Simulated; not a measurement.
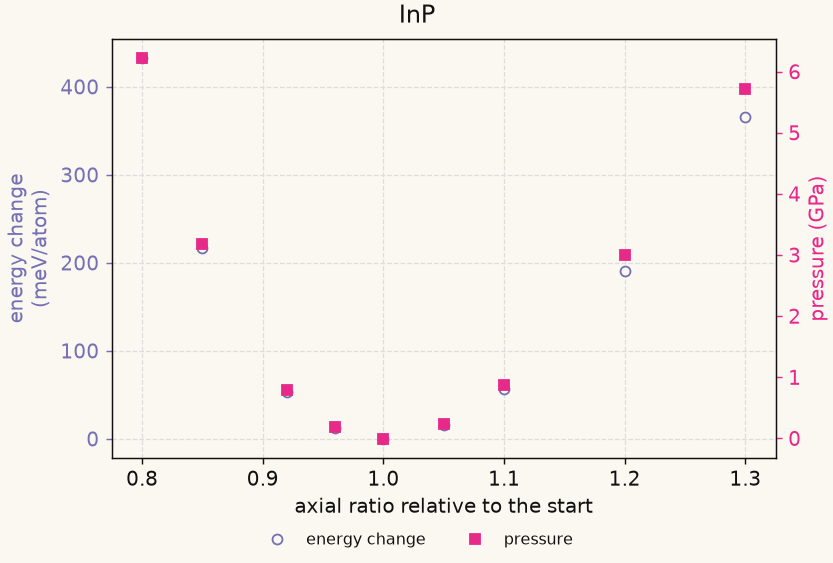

The plot gives the computed energy change and pressure against relative axial ratio for InP, space group P6_3mc (No. 186).

Structure:
```
CELL_PARAMETERS angstrom
4.20747 0.00000 0.00000
-2.10374 3.64378 0.00000
0.00000 0.00000 6.90212
ATOMIC_POSITIONS crystal
In 0.66667 0.33333 0.50010
In 0.33333 0.66667 0.00010
P 0.66667 0.33333 0.87490
P 0.33333 0.66667 0.37490
```

Calculation: deformation of a crystal at fixed volume, lengths along the axis scaled against those across it, fractional coordinates fixed, by plane-wave density functional theory with PAW datasets, free energies less that of the undisturbed cell, pressure positive in compression; scalar-relativistic. Level: PBE, no spin polarisation.

wave cutoff 420 eV; k mesh 12×12×6; occupations Gaussian; smearing width 0.05 eV; k shift (0, 0, 0) (mesh steps); start relaxed; path axial; axis direction (0, 0, 1) (Cartesian unit vector).

Q: At which relative axial ratio is the energy change least?

A: The lowest computed point is at relative axial ratio 1.00 (0 meV/atom).

Q: Read off the course of the pressure.

A: It goes from 6.221 GPa at relative axial ratio 0.80 to 5.711 GPa at 1.30, not monotonically, with a low of −0.008 GPa at 1.00.

Caveats: gap closes along the scan on a mesh chosen for the insulator; the atomic fractions, and in a volume scan the shape, are frozen while scaling, which makes layered, chain and framework solids too stiff.

Run times: 9 of the runs behind this (PBE single point; inputs of 4 atoms) needed 13 to 22 s of wall time each (median 14 s), on one thread of Arm Neoverse V2. Launch command: `dft run input.yaml --threads 1 --pin off --max-ram 2560MiB --backend cpu --events-out ev --progress --plain --runs-dir out`. The hosts were shared, and the program was a development build.
